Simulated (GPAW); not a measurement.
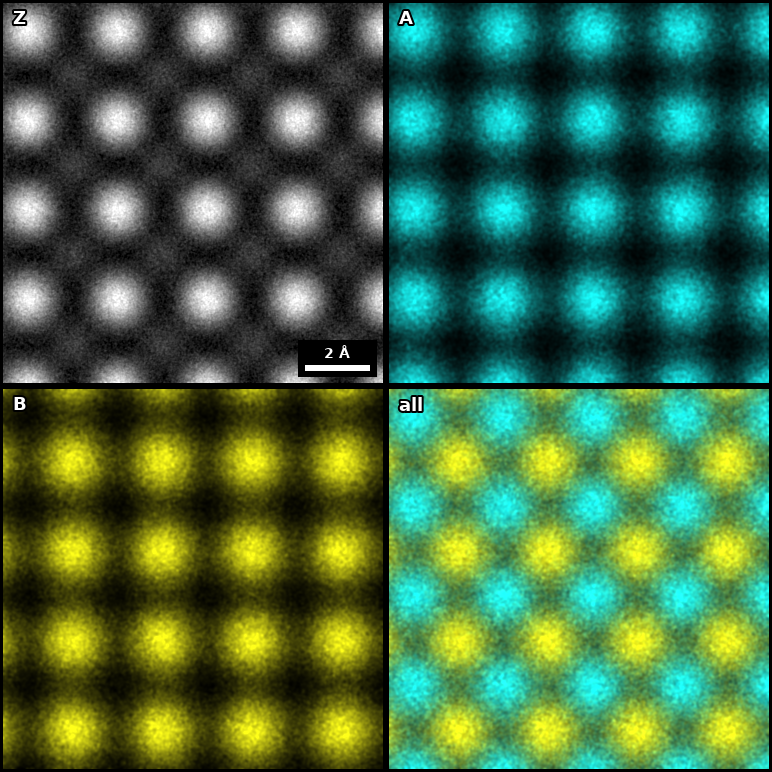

AlAs (F-43m, No. 216) along [001]. Panel Z: Simulation: incoherent imaging, intensity Z^1.7 per atom, probe width 1.28 Å, thin sample. The probe carries 15 % of its weight in a tail 2.5 times as wide. The display is stretched by a gamma of 0.8; percentages refer to the linear signal. Shot noise was added. The other panels are simulated element maps (the number of atoms of one element along the beam, blurred by 1.7 Å, with counting noise; each on its own scale, no channelling); the last overlays them. Structure used: an entry of the Crystallography Open Database, as set up for an electronic-structure calculation.

```
CELL_PARAMETERS angstrom
5.66080 0.00000 0.00000
0.00000 5.66080 0.00000
0.00000 0.00000 5.66080
ATOMIC_POSITIONS crystal
As 0.25000 0.25000 0.25000
Al 0.00000 0.00000 0.00000
As 0.25000 0.75000 0.75000
Al 0.00000 0.50000 0.50000
As 0.75000 0.25000 0.75000
Al 0.50000 0.00000 0.50000
As 0.75000 0.75000 0.25000
Al 0.50000 0.50000 0.00000
```

**Which element does each lettered map show?**

A: As, B: Al. The projected cell (2.83 × 2.83 Å, 90°) holds 2 columns: 1 of As and 1 of Al. No column is shared by two of the mapped elements.

Timing: a run of the PBE single point behind this (2 atoms in its input) needed 5.8 s (wall time) on one thread of Intel Xeon 6975P-C (Granite Rapids). The host was shared with other jobs, which can slow a run.
